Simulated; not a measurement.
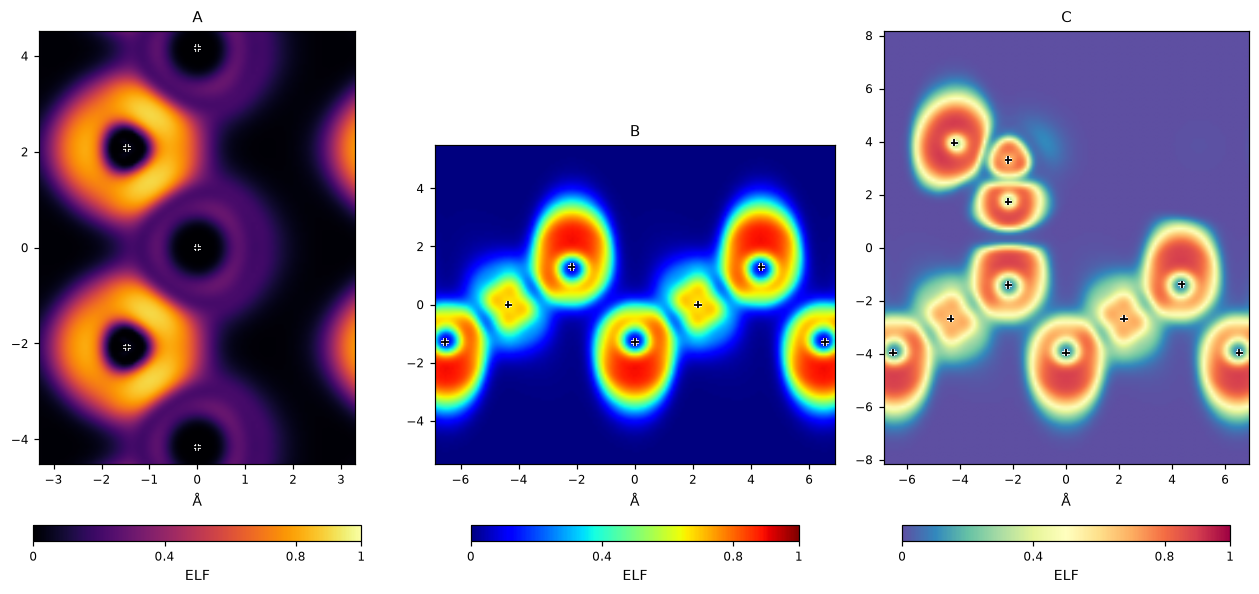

The ELF of 3 systems, each on a plane through atoms (crosses mark nuclei in the plane).

Computed with an electronic-structure code, DFT PBE+D3(BJ), scalar-relativistic, plane waves, PAW.

System 1: VPt4Se8Cl3O (slab), the (110) plane of the calculation cell, a cut from vacuum to vacuum. Computed without spin polarisation.

```xyz
17
Lattice="7.5434 0.0000 0.0000 -3.7717 6.5328 0.0000 0.0000 0.0000 22.8541" Properties=species:S:1:pos:R:3 pbc="T T T"
Se    1.8858    1.0888    8.0001
Se    0.0000    4.3552    8.0001
Se    5.6575    1.0888    8.0001
Se    3.7717    4.3552    8.0001
Pt    3.7717    6.5323    9.2863
Pt    5.6571    3.2667    9.2863
Pt    3.7717    0.0000    9.2895
Pt    1.8862    3.2667    9.2863
Se    0.0000    2.1776   10.5611
Se   -1.8864    5.4436   10.5776
Se    3.7717    2.1782   10.5776
Se    1.8864    5.4437   10.5776
V     0.0000    2.1776   15.2697
O     0.0000    2.1776   13.6983
Cl    7.3869    0.1363   15.9298
Cl   -1.6896    3.3338   15.9298
Cl    1.8461    3.0627   15.9298
```

System 2: PtSe2 (slab), the (110) plane of the calculation cell, a cut from vacuum to vacuum. 

```
CELL_PARAMETERS angstrom
7.54340 0.00000 0.00000
-3.77170 6.53278 0.00000
0.00000 0.00000 18.56081
ATOMIC_POSITIONS crystal
Se 0.33333 0.16667 0.43102
Se 0.33333 0.66667 0.43102
Se 0.83333 0.16667 0.43102
Se 0.83333 0.66667 0.43102
Pt 0.00000 0.00000 0.50039
Pt 0.00000 0.50000 0.50039
Pt 0.50000 0.00000 0.50039
Pt 0.50000 0.50000 0.50039
Se 0.16667 0.33333 0.56976
Se 0.16667 0.83333 0.56976
Se 0.66667 0.33333 0.56976
Se 0.66667 0.83333 0.56976
```

System 3: InP, the (101) plane of the conventional cell. Space group F-43m.

Q: Which map belongs to which system?

A: Panel A is system 3, InP: the plane holds In and P. In–P (2.55 Å): the ELF peaks at about 0.90 in the valence shell of P, 0.9 Å from its nucleus, and is about 0.55 at the midpoint. Panel B is system 2, PtSe2: the plane holds Se and Pt. Pt–Se (2.53 Å): the ELF is about 0.50 at the midpoint. Panel C is system 1, VPt4Se8Cl3O: the plane holds Se, Pt, V, O and Cl. V–O (1.57 Å): the ELF peaks at about 0.70 in the valence shell of O, 0.5 Å from its nucleus, and is about 0.35 at the midpoint.

Wall-clock times: PBE+D3(BJ) cell relaxation (2 atoms), 3.2 s; PBE+D3(BJ) relaxation (2 runs, 12 to 17 atoms), 38 s to 4.9 min each. They ran on 4 threads of AMD EPYC 7R43 (Zen 3) or Arm Neoverse V1. Launch command of the longest: `dft run input.yaml --threads 4 --pin off --max-ram 10240MiB --backend cpu --events-out ev --progress --plain --runs-dir out`. Each time covers all that its run computed. The hosts were shared with other jobs. The program was a development build.
